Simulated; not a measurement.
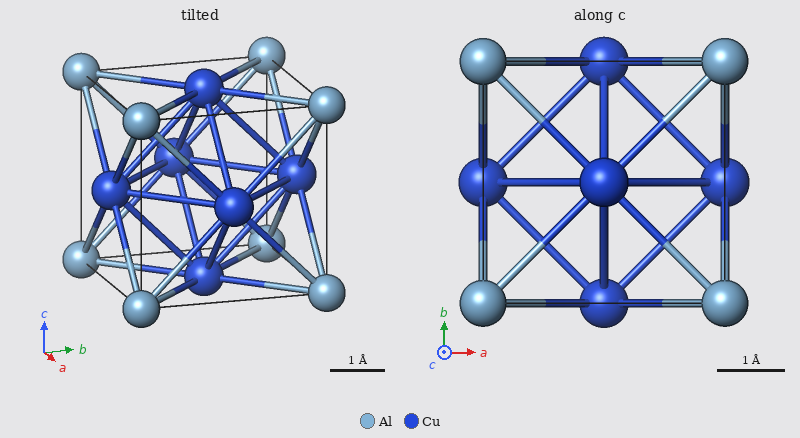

Crystal structure, ball-and-stick style, seen slightly off an axis and along the c axis. The conventional unit cell is outlined; an atom on or near a face, edge or corner is repeated at each equivalent position. Cell: a = 3.63 Å, b = 3.63 Å, c = 3.63 Å, α = 90.00°, β = 90.00°, γ = 90.00°.

The initial geometry was a structure listed in the Materials Project. Earlier steps of the study may have refined or changed the cell and positions. An electronic-structure calculation with the program was run on it.

**Summary of the structure:**

It has the composition AlCu3. The atoms follow space group Pm-3m (No. 221); the Bravais lattice is primitive cubic. It belongs to the family called Cu₃Au (L1₂) type. The cell holds 4 atoms (1 Al, 3 Cu), Z = 1. Each Al atom is coordinated by twelve Cu in a cuboctahedral arrangement at about 2.6 Å. The neighbours of Cu are eight Cu and four Al in a cuboctahedral arrangement (about 2.6 Å to Cu, 2.6 Å to Al). The bonds build a three-dimensional framework.

Results below were computed with an electronic-structure code, DFT PBEsol, scalar-relativistic, plane waves, PAW; the settings were a plane-wave cutoff of 420 eV, the zone sampled with 12×12×12 points, Gaussian smearing of 0.1 eV, no spin polarisation.

**Predict the gap.**

No gap: in this calculation bands cross the Fermi level.

**How are the electrons shared out in a Bader analysis?**

Al +1.56 e; Cu -0.52 e.

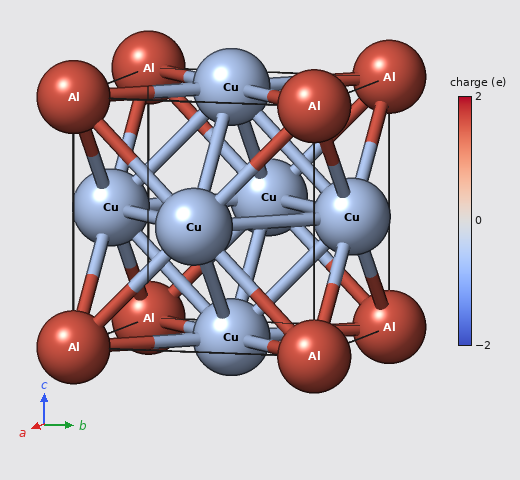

The atoms coloured by those charges. The run's cell of 4 atoms is drawn.

**Does the calculation find this structure at rest?**

Yes. All forces vanish to within 0.01 eV/Å. The pressure is 0.0 GPa, close to zero.

A run of the PBEsol single point behind this (4 atoms in its input) took 49 s (wall time) on one thread of Arm Neoverse V2, with a peak memory of 0.46 GiB. The command was `dft run input.yaml --threads 1 --pin off --max-ram 2560MiB --backend cpu --events-out ev --progress --plain --runs-dir out`. The host was shared with other jobs. The program was a development build.
